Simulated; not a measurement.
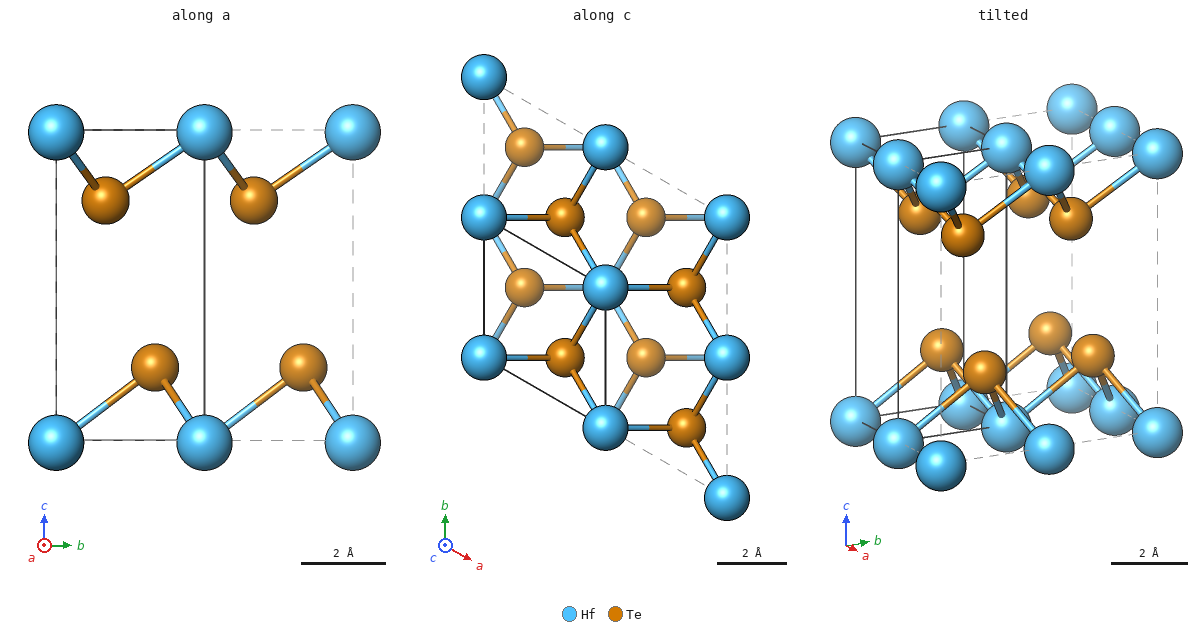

The image is a ball-and-stick drawing of a crystal, viewed along the a axis, along the c axis and slightly off an axis. The solid frame is a single conventional unit cell within a 2×2×1 block.

The structure is one of HfTe$_{2}$. Symmetry: P3m1 (No. 156), primitive hexagonal lattice. Content of the cell: 1 Hf, 2 Te (Z = 1). Hf is coordinated by six Te in an octahedral arrangement at about 2.9 to 3.0 Å. Around each Te lie three Hf in a trigonal pyramidal arrangement at about 2.9 to 3.0 Å. The bonds build HfTe2 layers parallel to (001).

Provenance: a structure listed in the Materials Project. The cell was then strained or its atoms displaced on purpose. It went into a calculation with the program.

At this level of theory the cell isn't at rest (force components up to 0.8 eV/Å), so its distances can differ from those at equilibrium, the more so the softer the solid.

The PBE single point behind this (3 atoms in its input) took 45 s on one thread (processor not recorded). The command was `dft run input.yaml --threads 1 --pin off --max-ram 1331MiB --backend cpu --events-out ev --progress --plain --runs-dir out`. The program was a development build.
